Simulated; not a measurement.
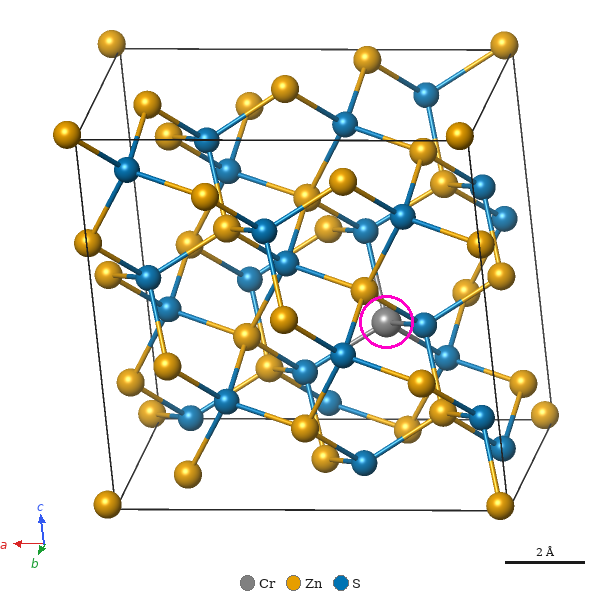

An orthographic ball-and-stick view of the structure, from a general direction. Atoms at the boundary of the supercell (the box) are drawn once for each face, edge or corner they touch. The host is ZnS, in a cell of 48 sites, and the cell carries a charge of -1. A ring marks the defect's site.

### Where does the cell differ from the host, and how?

Chromium on a zinc site (a substitutional impurity). It is bonded to four S in a tetrahedral arrangement at about 2.4 Å.

Run with an electronic-structure code, DFT PBE, scalar-relativistic, plane waves, PAW and these settings: wavefunction cutoff 420 eV, k-points on a 2×2×2 grid, Gaussian smearing of 0.01 eV, collinear spins.

### Does the calculation give a net moment?

Yes, 5.0 μB in the cell.

The atoms were relaxed in the host's cell with DFT PBE, scalar-relativistic, plane waves, PAW.

Timing: the PBE relaxation behind this (48 atoms in its input) needed 2.5 min of wall time on 4 threads of Intel Xeon Platinum 8259CL (Skylake/Cascade Lake), with a peak memory of 4.8 GiB. The machine was shared, and the program was a development build.
